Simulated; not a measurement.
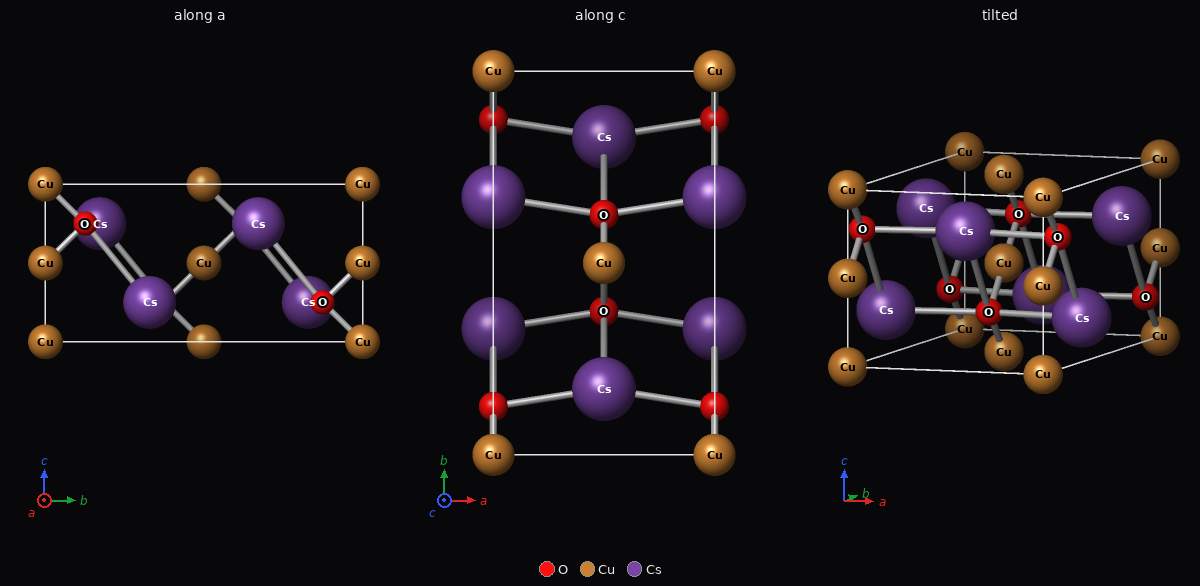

Crystal structure, ball-and-stick style, seen along the a axis, along the c axis and slightly off an axis. The frame is the conventional unit cell; atoms at its boundary are shown with their periodic copies.

Pairs joined by sticks: Cs–O up to 3.76 Å, Cu–O up to 2.28 Å (cut-off distances).

The composition is CsCuO.

What does the coordination shell of Cu look like?

Two O in a linear arrangement. Not all metal-metal contacts are counted.

How far does the bonding extend?

With all bonds counted the structure is a three-dimensional framework. Leaving out the bonds to Cs, what remains is CuO chains along [001].

The cell started as a structure as deposited in the Crystallography Open Database. Earlier steps of the study may have refined or changed the cell and positions. A calculation with the program used it as input.

At this level of theory the cell isn't at rest (force components up to 0.8 eV/Å), so its distances can differ from those at equilibrium, the more so the softer the solid.

Timing: the run behind this (6 atoms in its input) took 9.3 s of wall time on 2 threads (processor not recorded). The program was a development build.
